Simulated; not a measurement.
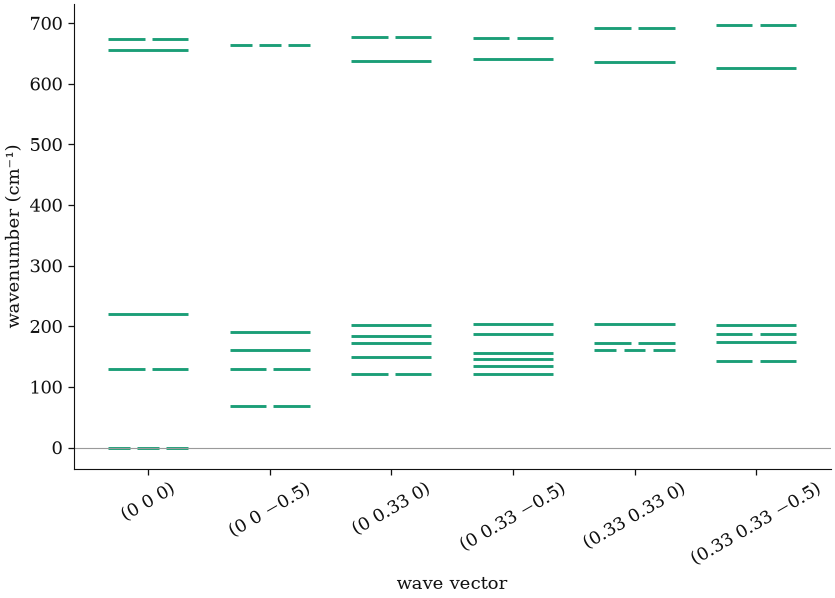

The picture above shows the phonon frequencies at several wave vectors (in fractions of the reciprocal vectors of the given cell) for Ta₂C, space group P-3m1 (No. 164). Imaginary frequencies are drawn as negative.

The given structure:
```yaml
crystal:
  lattice:
    - [3.07713, 0.00000, 0.00000]
    - [-1.53856, 2.66487, 0.00000]
    - [0.00000, 0.00000, 4.88815]
  atoms:
    - { symbol: Ta, position: [0.33333, 0.66667, 0.25308] }
    - { symbol: Ta, position: [0.66667, 0.33333, 0.74692] }
    - { symbol: C, position: [0.00000, 0.00000, 0.00000] }
```

Calculation: harmonic phonon frequencies at the irreducible points of a q mesh with atoms at rest in the given cell, q in fractions of the reciprocal cell vectors, no long-range term at q = 0, imaginary frequencies are negative, the first points where there are many; plane waves with PAW datasets. Level: LDA, no spin polarisation.

- wave cutoff: 420 eV
- k mesh: 18×18×10
- occupations: Fermi–Dirac
- smearing width: 0.15 eV
- pressure: 0 GPa
- phonon method: linear response
- q mesh: 3×3×2

Is the structure dynamically stable by these modes?

No frequency is imaginary, so the structure is stable to these displacements at the wave vectors computed.

What is the highest frequency?

The highest mode among the wave vectors computed lies at 696.2 cm⁻¹, at (0.33 0.33 −0.5).

Caveats: levels loosely converged; metal sensitive to the k mesh; phonon interpolation lacks quadrupole term.

The computed values:

```csv
at,frequency (cm⁻¹)
(0 0 0),0.0
(0 0 0),0.0
(0 0 0),0.0
(0 0 0),130.3
(0 0 0),130.3
(0 0 0),220.0
(0 0 0),655.3
(0 0 0),674.0
(0 0 0),674.0
(0 0 -0.5),69.2
(0 0 -0.5),69.2
(0 0 -0.5),129.7
(0 0 -0.5),129.7
(0 0 -0.5),160.9
(0 0 -0.5),191.3
(0 0 -0.5),664.4
(0 0 -0.5),669.2
(0 0 -0.5),669.2
(0 0.33 0),120.5
(0 0.33 0),121.4
(0 0.33 0),149.6
(0 0.33 0),172.9
(0 0.33 0),184.0
(0 0.33 0),201.8
(0 0.33 0),637.3
(0 0.33 0),676.8
(0 0.33 0),679.6
(0 0.33 -0.5),121.7
(0 0.33 -0.5),133.8
(0 0.33 -0.5),145.9
(0 0.33 -0.5),155.5
(0 0.33 -0.5),186.7
(0 0.33 -0.5),204.1
(0 0.33 -0.5),640.4
(0 0.33 -0.5),675.3
(0 0.33 -0.5),682.4
(0.33 0.33 0),161.2
(0.33 0.33 0),161.2
(0.33 0.33 0),164.2
(0.33 0.33 0),172.9
(0.33 0.33 0),172.9
(0.33 0.33 0),204.3
(0.33 0.33 0),635.9
(0.33 0.33 0),692.6
(0.33 0.33 0),692.6
(0.33 0.33 -0.5),143.5
(0.33 0.33 -0.5),143.5
(0.33 0.33 -0.5),173.5
(0.33 0.33 -0.5),187.8
(0.33 0.33 -0.5),187.8
(0.33 0.33 -0.5),201.5
(0.33 0.33 -0.5),626.4
(0.33 0.33 -0.5),696.2
(0.33 0.33 -0.5),696.2
```

Run time: the LDA phonon run behind this needed 11 min (wall time) on 2 threads of Intel Xeon 6975P-C (Granite Rapids), with a peak memory of 3.3 GiB. The command was `dft run input.yaml --threads 2 --pin off --max-ram 6144MiB --backend cpu --events-out ev --progress --plain --runs-dir out`. The host was shared, so the time is rough. The program was a development build.
